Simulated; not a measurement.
## Electronic structure of Zn18HO18 (cell with a defect) in real space

The calculation's input:

```
crystal:
  lattice:
    - [-1.0e-10, -5.680065669, -5.2931776513]
    - [-4.9190811645, 2.8400328345, -5.2931776513]
    - [4.9190811645, 2.8400328344, -5.2931776513]
  atoms:
    - { symbol: Zn, position: [0.388688156, 0.0553548227, 0.0553548227] }
    - { symbol: Zn, position: [0.0553548227, 0.388688156, 0.0553548227] }
    - { symbol: Zn, position: [0.388688156, 0.7220214894, 0.388688156] }
    - { symbol: Zn, position: [0.388688156, 0.388688156, 0.7220214894] }
    - { symbol: Zn, position: [0.0553548227, 0.0553548227, 0.388688156] }
    - { symbol: Zn, position: [0.723907192, 0.7229791691, 0.0470598208], spin: 0.1 }
    - { symbol: Zn, position: [0.7220214894, 0.388688156, 0.388688156] }
    - { symbol: Zn, position: [0.0571978401, 0.7084683853, 0.7290594538], spin: 0.1 }
    - { symbol: Zn, position: [0.7238722084, 0.0592227398, 0.7349759276], spin: 0.1 }
    - { symbol: Zn, position: [0.4442437116, 0.4442437116, 0.1109103782] }
    - { symbol: Zn, position: [0.1161964615, 0.7625243818, 0.1109452255], spin: 0.1 }
    - { symbol: Zn, position: [0.4442437116, 0.1109103782, 0.4442437116] }
    - { symbol: Zn, position: [0.4442437116, 0.7775770449, 0.7775770449] }
    - { symbol: Zn, position: [0.1109103782, 0.4442437116, 0.4442437116] }
    - { symbol: Zn, position: [0.7758589513, 0.1160493529, 0.1240662393], spin: 0.1 }
    - { symbol: Zn, position: [0.7775770449, 0.7775770449, 0.4442437116] }
    - { symbol: Zn, position: [0.1048439652, 0.1194923943, 0.7808311969], spin: 0.1 }
    - { symbol: Zn, position: [0.7775770449, 0.4442437116, 0.7775770449] }
    - { symbol: O, position: [0.2623196218, 0.9289862884, 0.9289862884] }
    - { symbol: O, position: [0.9289862884, 0.2623196218, 0.9289862884] }
    - { symbol: O, position: [0.2623196218, 0.5956529551, 0.2623196218] }
    - { symbol: O, position: [0.2623196218, 0.2623196218, 0.5956529551] }
    - { symbol: O, position: [0.9289862884, 0.9289862884, 0.2623196218] }
    - { symbol: O, position: [0.5956529551, 0.5956529551, 0.9289862884] }
    - { symbol: O, position: [0.5956529551, 0.2623196218, 0.2623196218] }
    - { symbol: O, position: [0.9289862884, 0.5956529551, 0.5956529551] }
    - { symbol: O, position: [0.5956529551, 0.9289862884, 0.5956529551] }
    - { symbol: O, position: [0.3178751773, 0.3178751773, 0.984541844] }
    - { symbol: O, position: [0.9778266502, 0.6615234744, 0.9834492422], spin: 0.1 }
    - { symbol: O, position: [0.3178751773, 0.984541844, 0.3178751773] }
    - { symbol: O, position: [0.3178751773, 0.6512085106, 0.6512085106] }
    - { symbol: O, position: [0.984541844, 0.3178751773, 0.3178751773] }
    - { symbol: O, position: [0.6568418417, 0.9800025426, 0.9913844718], spin: 0.1 }
    - { symbol: O, position: [0.6512085106, 0.6512085106, 0.3178751773] }
    - { symbol: O, position: [0.9823310139, 0.9723915383, 0.6530152933], spin: 0.1 }
    - { symbol: O, position: [0.6512085106, 0.3178751773, 0.6512085106] }
    - { symbol: H, position: [0.9202177595, 0.9327851299, 0.9355766224], spin: 0.1 }
  host:
    lattice:
      - [3.279387443, 0.0, 0.0]
      - [-1.6396937215, 2.8400328345, 0.0]
      - [0.0, 0.0, 5.2931776513]
    atoms:
      - { symbol: Zn, position: [0.6666666667, 0.3333333333, 0.5006021986] }
      - { symbol: Zn, position: [0.3333333333, 0.6666666667, 0.0006021986] }
      - { symbol: O, position: [0.6666666667, 0.3333333333, 0.8797078014] }
      - { symbol: O, position: [0.3333333333, 0.6666666667, 0.3797078014] }
basis:
  ecutwfc: 420
  xc_grid: 2
kpoints:
  mp_grid: { grid: [2, 2, 2], shift: [0.5, 0.5, 0.5] }
hamiltonian:
  xc: pbe
scf:
  occupations: { method: gaussian, width: 0.02 }
  lower_state_search: "off"
output:
  forces: true
  stress: false
  eigenvalues: true
  populations: true
  charged_corrections:
    defect_position: [0.93055556, 0.93055556, 0.93055556]
    epsilon: [[10.5641, 0.0, 0.0], [0.0, 10.5641, 0.0], [0.0, 0.0, 11.6128]]
  write_density: true
  write_potential: true
  elf: true
  volumetric_format: npy
magnetization:
  spin_polarized: true
relax:
  adjacent_minimum: "off"
  f_tol: 0.03
  max_steps: 40
```

Run with:

```sh
dft run input.yaml --threads 8 --pin off --max-ram 16384MiB --backend cpu --events-out ev --progress --plain --runs-dir out
```

The fields are those of the run's last geometry, not of the input's.

Spin-polarised.

The calculation used DFT PBE, scalar-relativistic, plane waves, PAW.

Core electrons are frozen (PAW), and the valence fields are smoothed inside the atomic spheres.

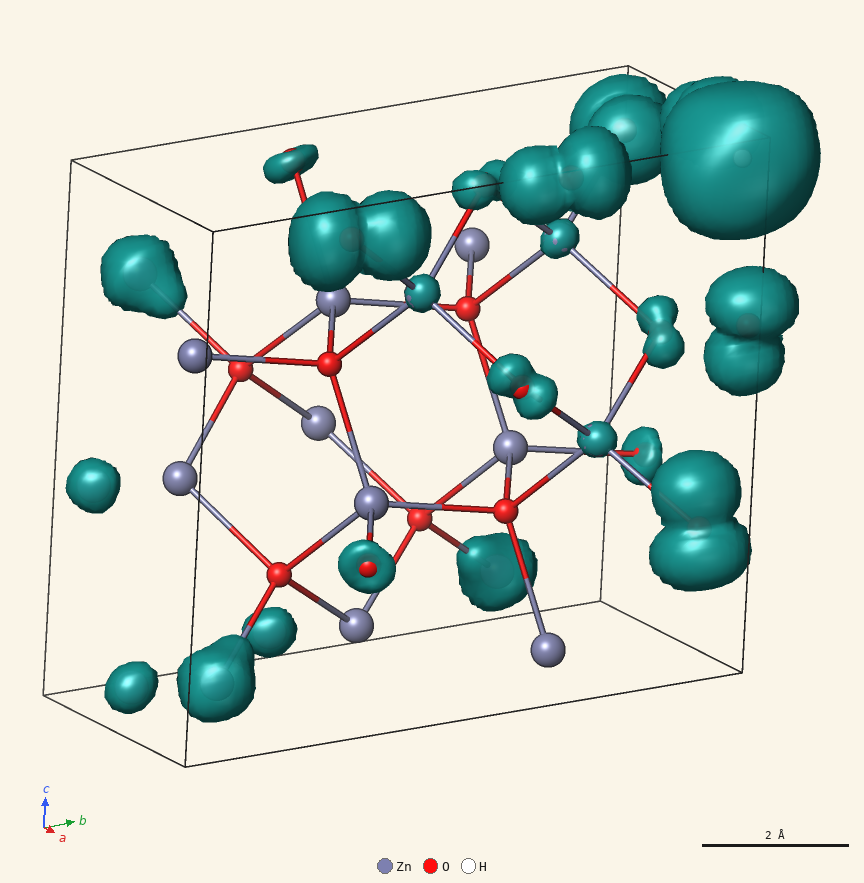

Figure 1. Isosurface of the spin density at +0.008 e/Å³ (teal), seen slightly off an axis. Sticks mark near contacts.

Q: Where is the spin, and how is it ordered?

A: The largest spin moments sit on H: +0.4 μB in one cell of 37 atoms, with smaller moments on O (up to +0.08 μB): with much of the spin spread outside that site. The cell of the calculation (37 atoms) carries 1.0 μB of net spin moment.

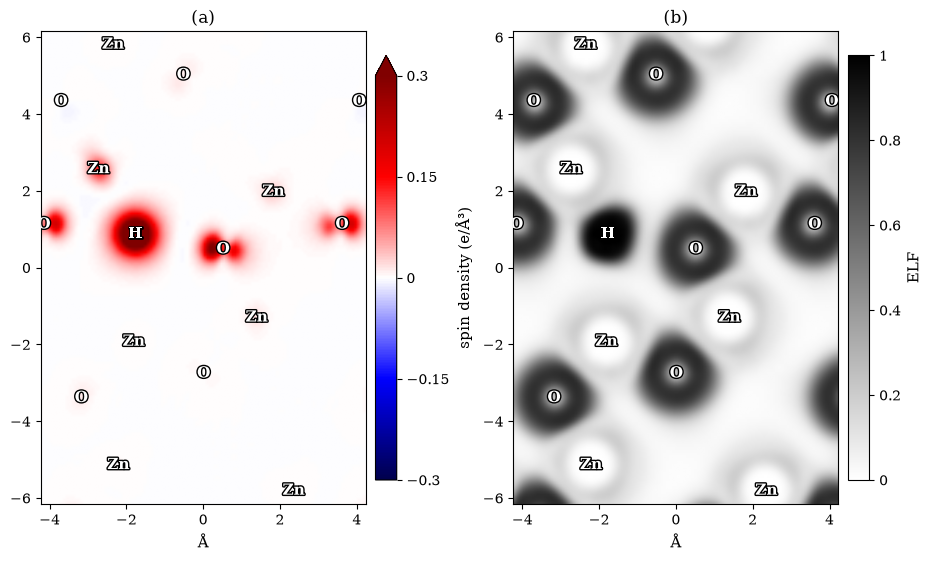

Figure 2. (a) magnetisation density (up minus down); (b) ELF on the (11̄0) plane of the calculation cell.

Q: What does the map show?

A: The plane passes through Zn, O and H nuclei.
Zn–H (1.94 Å): the ELF climbs to about 1 towards the hydrogen.
Zn–O (1.98 Å): the ELF peaks at about 0.85 in the valence shell of O, 0.6 Å from its nucleus, and is about 0.25 at the midpoint; no localised pair shows between them.
Zn–O (2.01 Å): the ELF peaks at about 0.85 in the valence shell of O, 0.6 Å from its nucleus, and is about 0.25 at the midpoint (no shared electron pair shows on this line).

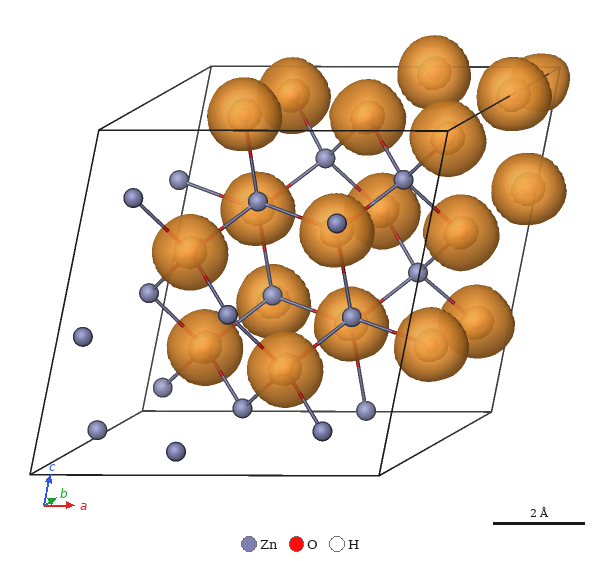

Figure 3. Isosurface of the ELF at 0.7 (orange), seen at an oblique angle. Only the valence region is drawn (cores and ρ < 0.01 e/Å³ removed). Sticks mark near contacts.

Q: Where are the electrons localised?

A: The surface consists of one region around a hydrogen nucleus and 18 regions wrapped around O (the valence shell of each), counted in one cell of 37 atoms. Regions shared between cells count once.

Q: Does the calculation make it a metal, or give it a gap?

A: It is gapped, with a Kohn–Sham gap of 0.71 eV on the k-point mesh (the band edges may lie off the mesh, which would make the gap smaller).

The PBE relaxation behind this (37 atoms in its input) took 2.9 min of wall time on 8 threads of Arm Neoverse V1, with a peak memory of 3.3 GiB. The machine was shared with other jobs. The program was a development build.
